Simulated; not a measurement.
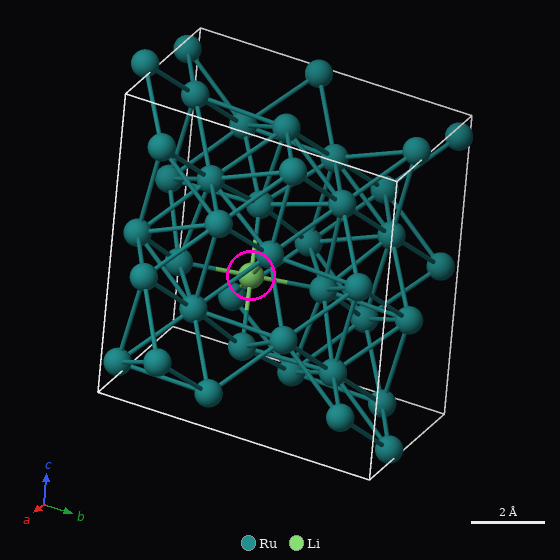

Drawn in the ball-and-stick manner and seen slightly off an axis. The edges of the supercell are marked. The host is Ru, in a cell of 32 sites, and the cell is neutral. A ring marks the defect's site.

**What kind of defect was put in?**

An interstitial lithium atom. It is bonded to six Ru in an octahedral arrangement at about 2.1 Å. Some metal-metal contacts may not be counted.

The atoms were relaxed in the host's cell with DFT PBE, scalar-relativistic, plane waves, PAW.

Time and hardware: the PBE relaxation behind this took 12 min of wall time on 4 threads of Intel Xeon Platinum 8375C (Ice Lake). Shared machine; development build.
